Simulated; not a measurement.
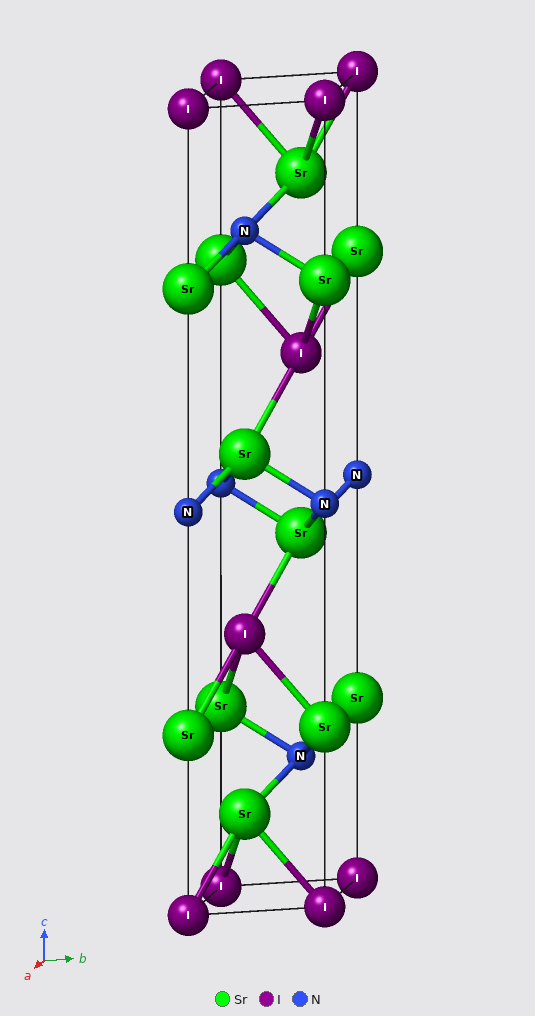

Drawn in the ball-and-stick manner and seen slightly off an axis. Lines trace the edges of the conventional unit cell. Cell: a = 4.02 Å, b = 4.02 Å, c = 23.24 Å, α = 90.00°, β = 90.00°, γ = 120.00°.

It goes back to a structure as deposited in the Crystallography Open Database. Earlier steps of the study may have refined or changed the cell and positions. It went into a calculation with the program.

Q: Caption:

A: The material is Sr2IN. It is rhombohedral (trigonal R), space group R-3m (No. 166). It has 12 atoms to the cell (6 Sr, 3 I, 3 N). About every Sr there are three I and three N in a distorted octahedral arrangement (about 3.5 Å to I, 2.7 Å to N). Each I atom has six Sr at about 3.5 Å around it. Each N has six Sr in a distorted octahedral arrangement at about 2.7 Å. The bonds build a three-dimensional framework.

Level of theory and settings: DFT r2SCAN, scalar-relativistic, plane waves, PAW, E_cut = 500 eV, k-points about 0.20 Å⁻¹ apart, Gaussian smearing of 0.02 eV, no spin polarisation.

Q: Metal or not?

A: A semiconductor at this level, with a gap of 2.26 eV, direct.

Q: What does a Bader analysis give?

A: Sr +1.42 e; I -0.82 e; N -2.02 e.

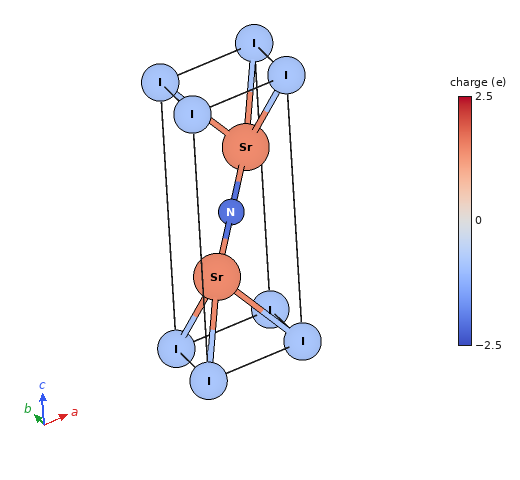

The atoms coloured by those charges. The run's cell of 4 atoms is drawn in a reduced setting, so axes and origin can differ from the first picture.

Q: Are forces and stress small enough to call this relaxed?

A: Yes. All forces vanish to within 0.01 eV/Å. The pressure is 0.0 GPa, close to zero.

Run time: the r2SCAN single point behind this (4 atoms in its input) took 2.8 min (wall time) on one thread of Intel Xeon Platinum 8259CL (Skylake/Cascade Lake). Launch command: `dft run input.yaml --threads 1 --pin off --max-ram 2560MiB --backend cpu --events-out ev --progress --plain --runs-dir out`. The host was shared with other jobs. The program was a development build.
